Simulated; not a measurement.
System: InSe, space group R3m, 4 atoms in the primitive cell.

```cif
data_structure
_symmetry_space_group_name_H-M 'P 1'
_symmetry_Int_Tables_number 1
_cell_length_a 8.7503
_cell_length_b 8.7503
_cell_length_c 8.7503
_cell_angle_alpha 26.425
_cell_angle_beta 26.425
_cell_angle_gamma 26.425
_cell_volume 116.95
loop_
_atom_site_label
_atom_site_type_symbol
_atom_site_fract_x
_atom_site_fract_y
_atom_site_fract_z
_atom_site_occupancy
In1 In 0.88860 0.88860 0.88860 1
In2 In 0.00000 0.00000 0.00000 1
Se1 Se 0.17190 0.17190 0.17190 1
Se2 Se 0.38350 0.38350 0.38350 1
```

Computed with an electronic-structure code: r2SCAN, built-in PAW, no spin polarisation, no spin-orbit coupling, 8×8×8 k mesh, 500 eV cutoff, Fermi-Dirac smearing of 0.05 eV.

Predict the main features of the band structure and density of states. The path is Γ–L–B1|B–Z–Γ–X|Q–F–P1–Z|L–P.

The material is gapped. The gap along this path is 0.87 eV and direct: both edges lie at Z. The top valence level at Z is a single band, not degenerate (spin aside). The top valence band spans 1.9 eV and the lowest conduction band 1.9 eV. The direct gaps are 3.06 eV at F, 3.40 eV at P and 0.87 eV at Z.

Spin-orbit coupling is left out, which matters for In and Se. The PAW data sets were made with another functional. LDA, GGA and most meta-GGA functionals understate gaps. In reduced coordinates of the cell that was run, L is (0.5, 0, 0), B1 is (0.5, 0.179, −0.179), B is (0.821, 0.5, 0.179), Z is (0.5, 0.5, 0.5), X is (0.34, 0, −0.34), Q is (0.66, 0.34, 0), F is (0.5, 0.5, 0), P1 is (0.66, 0.66, 0.179) and P is (0.821, 0.34, 0.34).

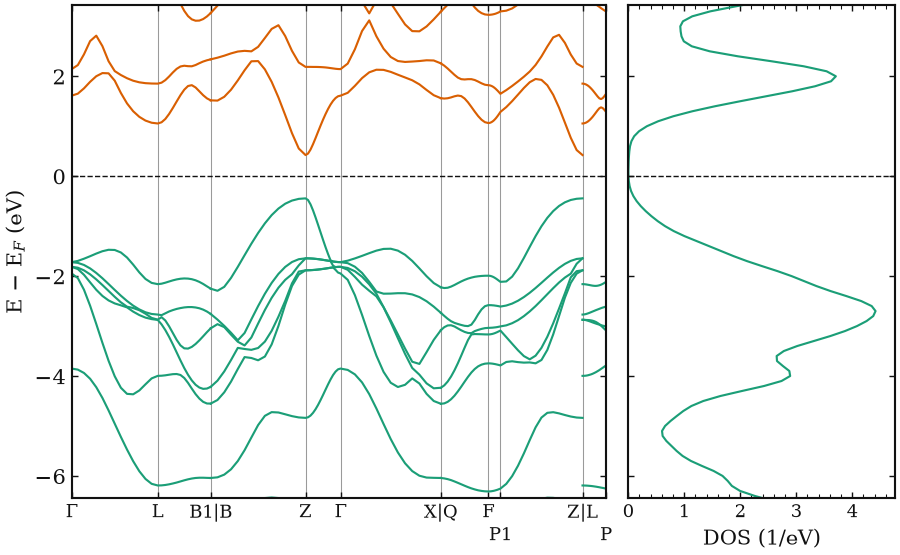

Band structure and density of states. Energies are counted from the Fermi level. The DOS curve is built from the levels of the k mesh with Gaussians 0.55 eV wide, which also blur the band edges; ripples of that width can come from the mesh.

Run time: the r2SCAN band structure behind this (4 atoms in its input) took 52 s of wall time on 2 threads of Arm Neoverse V2, with a peak memory of 0.76 GiB. Launch command: `dft run input.yaml --threads 2 --pin off --max-ram 5632MiB --backend cpu --events-out ev --progress --plain --runs-dir out`. The host was shared, and the program was a development build.
